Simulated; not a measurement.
Input

```
crystal:
  lattice:
    - [-4.7684401124, 4.7684401124, 0.0]
    - [-4.7684401124, -4.7684401124, 0.0]
    - [4.7684401124, 0.0, 6.4247916922]
  atoms:
    - { symbol: Nb, position: [0.625, 0.125, 0.25] }
    - { symbol: Sn, position: [0.875484075, 0.375484075, 0.75096815] }
    - { symbol: Sn, position: [0.125, 0.625, 0.25] }
    - { symbol: Sn, position: [0.374515925, 0.874515925, 0.74903185] }
    - { symbol: Sn, position: [0.5003852949, 0.5003852949, 0.0007705899] }
    - { symbol: Sn, position: [0.7496147051, 0.7496147051, 0.4992294101] }
    - { symbol: Sn, position: [-0.0001641601, -0.0001641601, -0.0003283202] }
    - { symbol: Sn, position: [0.2501641601, 0.2501641601, 0.5003283202] }
    - { symbol: O, position: [0.9261458713, 0.125, 0.25] }
    - { symbol: O, position: [0.181207698, 0.3749521216, 0.7499042432] }
    - { symbol: O, position: [0.4306975318, 0.625, 0.25] }
    - { symbol: O, position: [0.6813034547, 0.8750478784, 0.7500957568] }
    - { symbol: O, position: [0.3238541287, 0.125, 0.25] }
    - { symbol: O, position: [0.5686965453, 0.3749521216, 0.7499042432] }
    - { symbol: O, position: [0.8193024682, 0.625, 0.25] }
    - { symbol: O, position: [0.068792302, 0.8750478784, 0.7500957568] }
    - { symbol: O, position: [0.50278606, 0.1933110139, 0.00557212] }
    - { symbol: O, position: [0.74721394, 0.4377388939, 0.49442788] }
    - { symbol: O, position: [0.0007842772, 0.6958386597, 0.0015685543] }
    - { symbol: O, position: [0.2492157228, 0.9442701054, 0.4984314457] }
    - { symbol: O, position: [0.50278606, 0.8122611061, 0.00557212] }
    - { symbol: O, position: [0.74721394, 0.0566889861, 0.49442788] }
    - { symbol: O, position: [0.0007842772, 0.3057298946, 0.0015685543] }
    - { symbol: O, position: [0.2492157228, 0.5541613403, 0.4984314457] }
  host:
    lattice:
      - [4.7684401124, 0.0, 0.0]
      - [0.0, 4.7684401124, 0.0]
      - [0.0, 0.0, 3.2123958461]
    atoms:
      - { symbol: Sn, position: [0.5, 0.5, 0.5] }
      - { symbol: Sn, position: [0.0, 0.0, 0.0] }
      - { symbol: O, position: [0.1937455547, 0.8062544453, 0.5] }
      - { symbol: O, position: [0.8062544453, 0.1937455547, 0.5] }
      - { symbol: O, position: [0.3062544453, 0.3062544453, 0.0] }
      - { symbol: O, position: [0.6937455547, 0.6937455547, 0.0] }
total_charge: 1
basis:
  ecutwfc: 420
  xc_grid: 2
kpoints:
  mp_grid: { grid: [3, 3, 3], shift: [0.0, 0.0, 0.0] }
hamiltonian:
  xc: pbesol
scf:
  occupations: { method: gaussian, width: 0.02 }
output:
  forces: true
  stress: false
  eigenvalues: true
  charged_corrections:
    defect_position: [0.625, 0.125, 0.25]
    epsilon: [[13.4816, 0.0, 0.0], [0.0, 13.4816, 0.0], [0.0, 0.0, 10.4263]]
  write_density: true
  write_potential: true
  elf: true
  volumetric_format: npy
relax:
  adjacent_minimum: "off"
  f_tol: 0.03
  max_steps: 40
```

Launched as:

```sh
dft run input.yaml --threads 8 --pin off --max-ram 16384MiB --backend cpu --events-out ev --progress --plain --runs-dir out
```

The fields are those of the run's last geometry, not of the input's.

These are results of DFT PBEsol, scalar-relativistic, plane waves, PAW, not measurements.

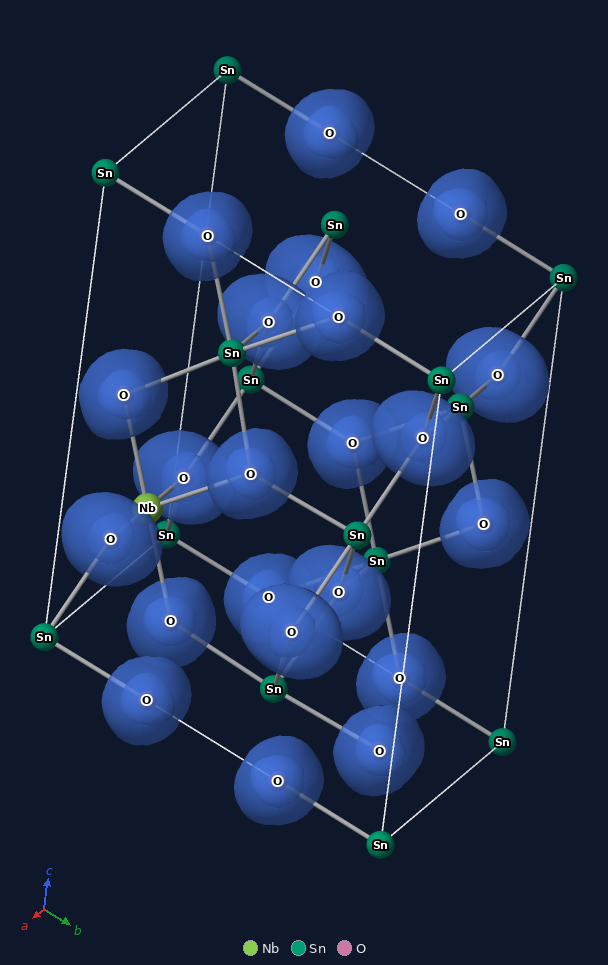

NbSn$_{7}$O$_{16}$ (cell charge +1, with a compensating background) (cell with a defect). Isosurface of the electron localisation function at 0.75 (blue), seen slightly off an axis. Only the valence region is drawn (cores and ρ < 0.01 e/Å³ removed). Sticks mark near contacts.

Core electrons are frozen (PAW), and the valence fields are smoothed inside the atomic spheres.

What do the ELF domains correspond to?

The surface consists of 16 regions wrapped around O (the valence shell of each), counted in one cell of 24 atoms. Regions shared between cells count once. Profiles from the grid: Nb–O (1.99 Å): the ELF peaks at about 0.80 in the valence shell of O, 0.6 Å from its nucleus, and drops to about 0.25 between the two atoms: no localised pair shows between them. Sn–O (2.06 Å): the ELF peaks at about 0.80 in the valence shell of O, 0.6 Å from its nucleus, and is about 0.25 at the midpoint (no shared electron pair shows on this line).

Does the calculation give a band gap?

It is gapped, with a Kohn–Sham gap of 1.4 eV on the k-point mesh, an upper bound to the gap of this method.

Time and hardware: the PBEsol relaxation behind this (24 atoms in its input) took 16 s of wall time on 8 threads of Arm Neoverse V1, with a peak memory of 1.6 GiB. The machine was shared, and the program was a development build.
